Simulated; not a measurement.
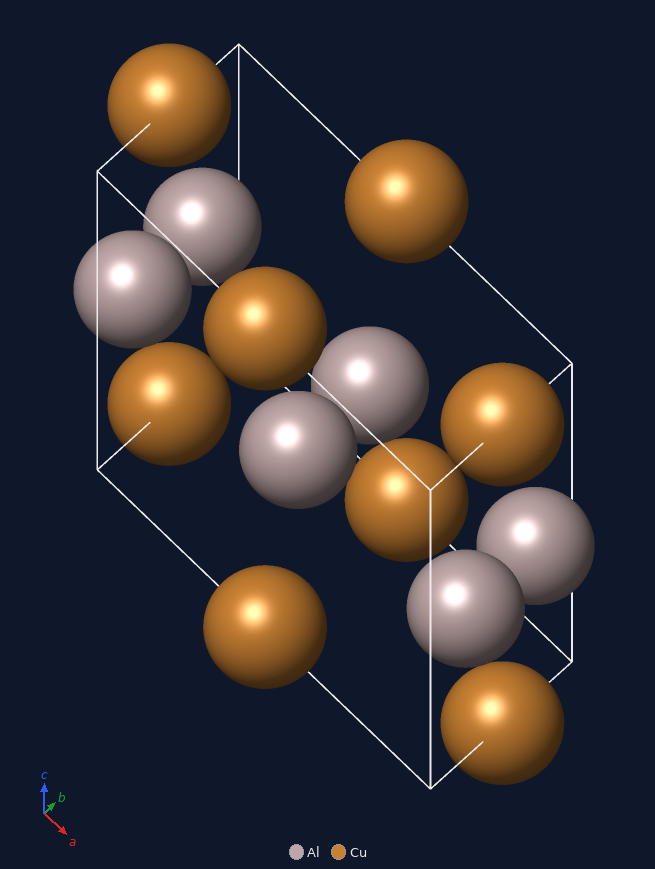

Spheres-only representation of a periodic structure, projected slightly off an axis. Thin lines show the conventional unit cell, with boundary atoms drawn in all their periodic places.

Lattice: a = 5.56 Å, b = 5.75 Å, c = 3.75 Å, α = 90.00°, β = 130.91°, γ = 90.00°.

### Determine the stoichiometry.

Al2Cu. The cell holds 4 Al, 2 Cu, counting shared atoms by their share.

### What lattice type does the structure have?

Base-centred monoclinic.

### Name the space group.

Cm (No. 8), with Al on 4b and Cu on 2a.

It goes back to a structure listed in the Materials Project. The cell was then strained or its atoms displaced on purpose. The program was used for an electronic-structure calculation on it.

At this level of theory the cell isn't at rest (compressed, at 9 GPa and force components up to 0.8 eV/Å), so its distances can differ from those at equilibrium, the more so the softer the solid.

The PBE single point behind this (3 atoms in its input) took 18 s (wall time) on one thread (processor not recorded). The program was a development build.
